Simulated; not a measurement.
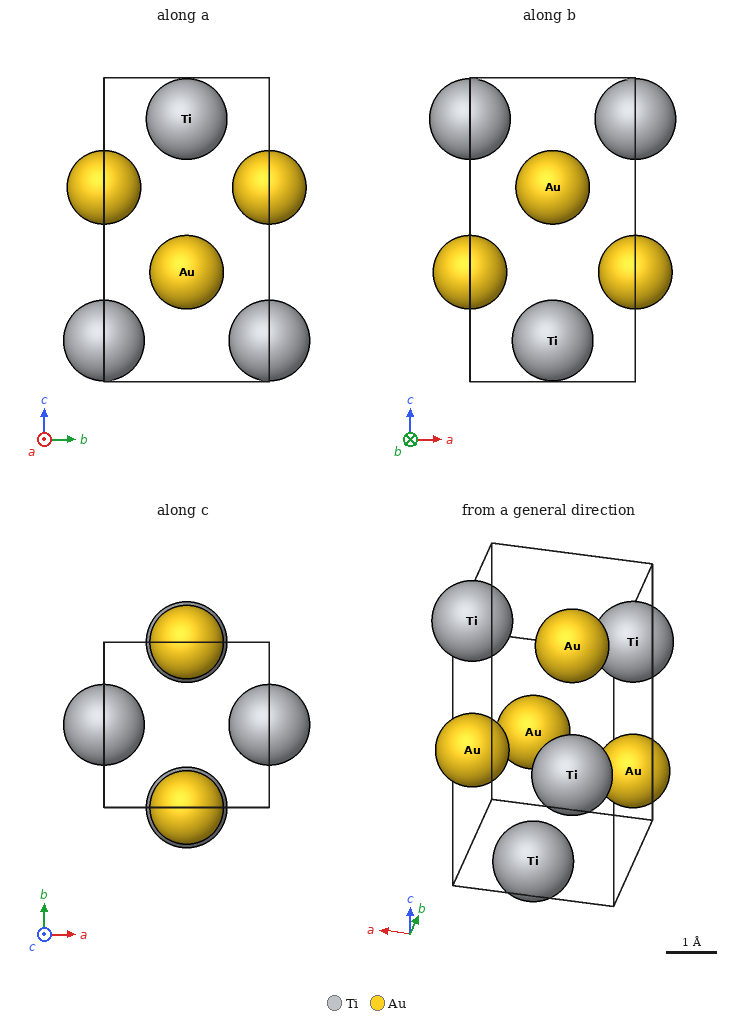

Figure: spheres-only view along the a axis, along the b axis, along the c axis and from a general direction. Lines trace the edges of the conventional unit cell.

What composition does the cell have?

Answer. TiAu. The cell holds 2 Ti, 2 Au, counting shared atoms by their share.

Identify the Bravais lattice.

Answer. Primitive tetragonal.

Identify the space group.

Answer. P4/nmm (No. 129), with Ti on 2c and Au on 2c.

Origin of the cell: a structure listed in the Materials Project. The cell was then strained or its atoms displaced on purpose. It was run through an electronic-structure code as a DFT input.

At this level of theory the cell isn't at rest (stretched, at -6 GPa), so its distances can differ from those at equilibrium, the more so the softer the solid.

Timing: the PBEsol single point behind this (4 atoms in its input) took 44 s on one thread (processor not recorded). The program was a development build.
